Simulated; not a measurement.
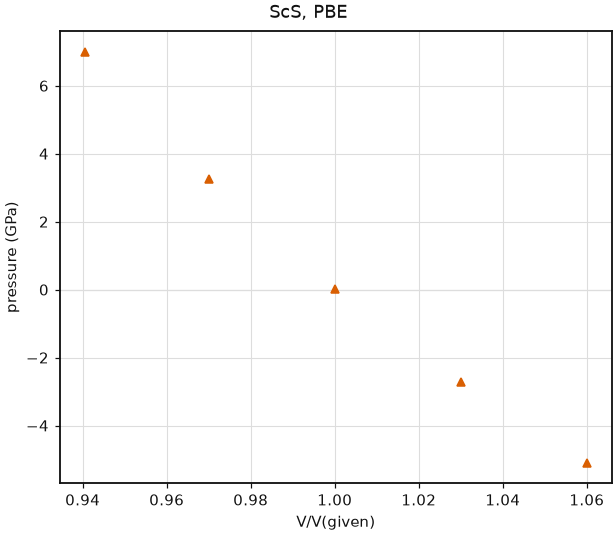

The picture above shows the pressure against V/V(given) for ScS, space group Fm-3m (No. 225).

Cell as given: a = 3.689 Å, b = 3.689 Å, c = 3.689 Å, α = 60.00°, β = 60.00°, γ = 60.00°; 2 atoms.

Method: periodic Kohn-Sham DFT of a crystal at fixed atoms, scaled to the stated factor times the given cell; pressure positive in compression. Level: PBE.

| setting | value |
| --- | --- |
| method | frozen-core PAW |
| relativity | scalar |
| k mesh | 11×11×11 |
| occupations | Fermi–Dirac |
| smearing width | 0.05 eV |
| wave cutoff | 420 eV |
| PAW set | soft_2 |

V(given) is 17.75 Å³/atom.

Q: Read off the course of the pressure.

A: It falls from 7.0 GPa at V/V(given) 0.941 to −5.1 GPa at 1.060, and changes sign near 1.000.

Q: What does the calculation give for the volume at zero pressure from a fit of the pressures?

A: 17.8 Å³/atom.

The computed values:

```csv
V/V(given),pressure (GPa)
0.941,7.0
0.970,3.3
1.000,0.0
1.030,-2.7
1.060,-5.1
```

Timing: 5 timed runs behind this (inputs of 2 atoms) took 2 to 10 s of wall time each (median 2.2 s), on one thread (processor not recorded). The program was a development build.
